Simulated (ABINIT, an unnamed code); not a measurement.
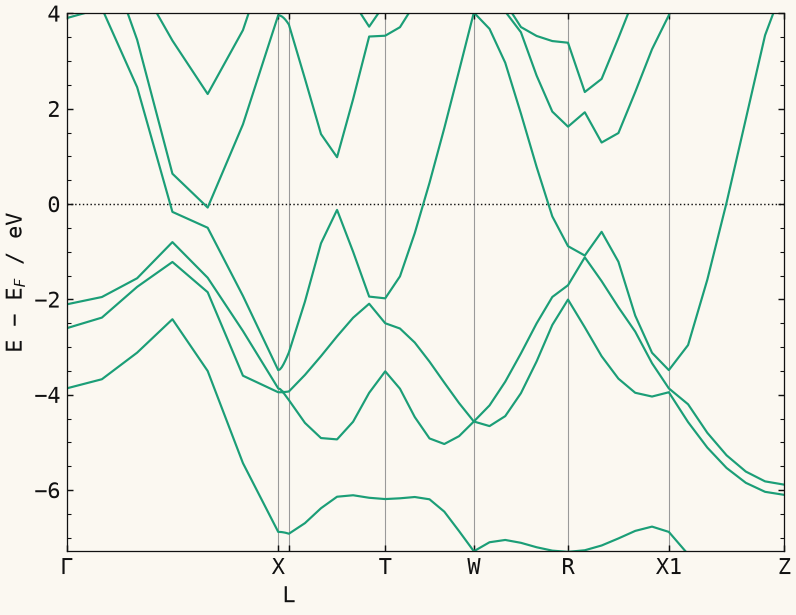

Band structure. Energies are counted from the Fermi level. The path runs straight from each named point to the next. The path has few k points, so lines between them are rough.

> Which system does the plot belong to?
A. Ge, space group Imma (No. 74), 2 atoms in the primitive cell (a = 3.91 Å, b = 3.91 Å, c = 3.91 Å, α = 100.77°, β = 94.74°, γ = 136.93°); r2SCAN
B. rocksalt CoO, space group Fm-3m, 2 atoms in the primitive cell (cubic a = 4.263 Å); PBE
C. MoS2, space group R3m (No. 160), 3 atoms in the primitive cell (a = 3.160 Å, c = 18.450 Å (hexagonal axes)); TB-mBJ

A. A metal: bands cross the Fermi level along this path. At T the nearest levels lie 1.98 eV below and 3.53 eV above the Fermi level.

Method: r2SCAN, all-electron LAPW, no spin polarisation, no spin-orbit coupling, 11×11×11 k mesh, Fermi-Dirac smearing of 0.05 eV (unnamed code).

This isn't the form of Ge at room conditions, which is diamond. Bands are joined in order of energy, so crossings between the computed points show as kinks or gaps. In reduced coordinates of the cell that was run, X is (0.323, 0.323, −0.323), L is (0.295, 0.352, −0.295), T is (0, 0.5, 0), W is (0.25, 0.25, 0.25), R is (0.5, 0, 0), X1 is (0.677, −0.323, 0.323) and Z is (0.5, −0.5, 0.5).

Wall times: PBE band structure in the unnamed code (2 atoms), 17 s on 2 threads of Arm Neoverse V2; r2SCAN band structure in the unnamed code (2 atoms), 56 s on one thread of Arm Neoverse V1. The times give a sense of scale, and aren't a controlled comparison. The hosts were shared with other jobs. The unnamed code was a development build.
